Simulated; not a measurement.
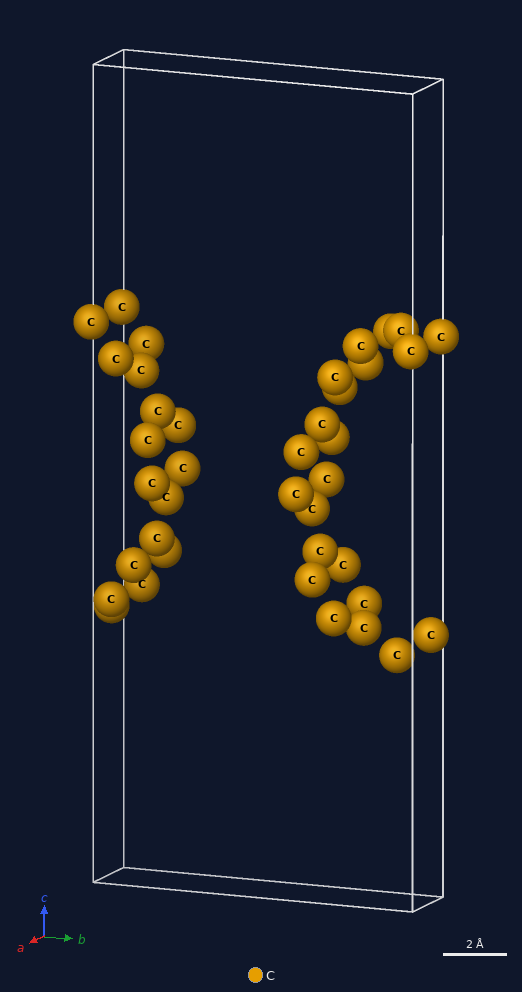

View slightly off an axis, drawn as a spheres-only model. Atoms at the boundary of the simulation cell (the box) are drawn once for each face, edge or corner they touch. Cell: a = 2.459 Å, b = 11.225 Å, c = 26.970 Å, α = 90.00°, β = 90.00°, γ = 90.00°.

Notes on the structure:

- The element is carbon.
- The cell holds 24 atoms.

Origin of the cell: a structure based on an entry of the Crystallography Open Database, from which, or from its relaxed cell, a slab was cut. The atoms were relaxed in a fixed cell with DFT PBEsol, scalar-relativistic, plane waves, PAW.

The PBEsol relaxation behind this (24 atoms in its input) took 21 min on 2 threads of Intel Xeon Platinum 8488C (Sapphire Rapids), with a peak memory of 1.4 GiB. The host was shared, so the time is rough. The program was a development build.
